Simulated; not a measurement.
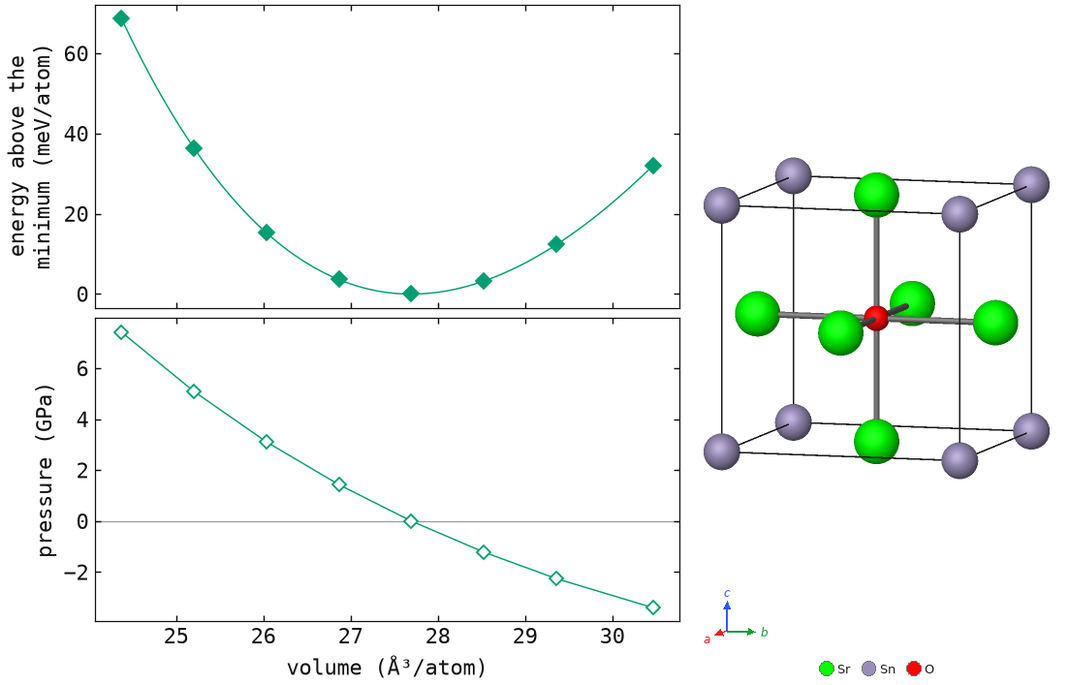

**Figure.** Energy above the minimum and pressure against volume for Sr₃SnO, space group Pm-3m (No. 221). The conventional cell is drawn beside the plot.

A third-order Birch–Murnaghan fit gives V0 = 27.70 Å³/atom, B0 = 44 GPa and B′ = 4.4. The energy above the minimum is 68.7 meV/atom at volume 24.373 Å³/atom and 32.0 meV/atom at 30.467 Å³/atom; the lowest computed point is at volume 27.697 Å³/atom (0.0 meV/atom). The pressure falls from 7.42 GPa at volume 24.373 Å³/atom to −3.40 GPa at 30.467 Å³/atom, and changes sign near 27.7 Å³/atom. The solid is metallic at every point.

Method: third-order Birch-Murnaghan fit to density functional energies at scaled volumes of the given relaxed cell, shape and atoms relaxed at each volume (as far as symmetry leaves them free); energies count from the fitted minimum; plane waves with PAW datasets, Γ-centred k mesh. Level: PBE, no spin polarisation.

wave cutoff 420 eV; k mesh 8×8×8; occupations Gaussian; smearing width 0.1 eV.

Cell as given: a = 5.174 Å, b = 5.174 Å, c = 5.174 Å, α = 90.00°, β = 90.00°, γ = 90.00°; 5 atoms.

Note: the gap is small or closes, and spin-orbit coupling could change it.

Wall time of the runs with 5 atoms in the input, where recorded: PBE single point (7 runs), 2.4 to 3.6 s each; PBE cell relaxation, 11 s. They ran on 2 threads of Intel Xeon Platinum 8581C (Emerald Rapids). The times give a sense of scale, and aren't a controlled comparison. The hosts were shared, and the program was a development build.
